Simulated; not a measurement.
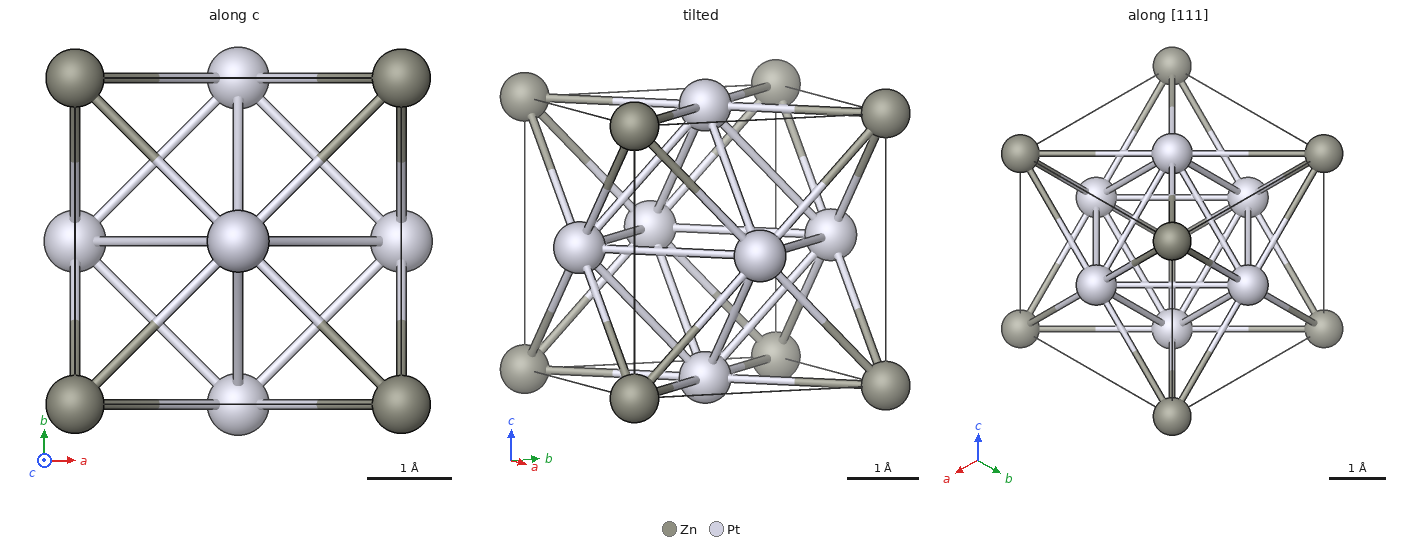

Shown here is a ball-and-stick view of the crystal, taken along the c axis, slightly off an axis and along [111]. The frame is the conventional unit cell; atoms at its boundary are shown with their periodic copies. Cell: a = 3.899 Å, b = 3.899 Å, c = 3.899 Å, α = 90.00°, β = 90.00°, γ = 90.00°.

Caption:

- The stoichiometry is ZnPt$_{3}$.
- The atoms follow space group Pm-3m (No. 221); the Bravais lattice is primitive cubic.
- Among the common structure types it is Cu₃Au (L1₂) type.
- It has 4 atoms to the cell (1 Zn, 3 Pt).
- Zn sits among twelve Pt in a cuboctahedral arrangement at about 2.8 Å. The coordination shell of Pt holds eight Pt and four Zn in a cuboctahedral arrangement (about 2.8 Å to Pt, 2.8 Å to Zn).
- The bonds build a three-dimensional framework.

Starting structure: a structure listed in the Materials Project. Earlier steps of the study may have refined or changed the cell and positions. It went into a calculation with the program.

Run time: the PBE+D3(BJ) single point behind this (4 atoms in its input) took 6 s of wall time on one thread of Intel Xeon Platinum 8259CL (Skylake/Cascade Lake), with a peak memory of 0.37 GiB. The host was shared, and the program was a development build.
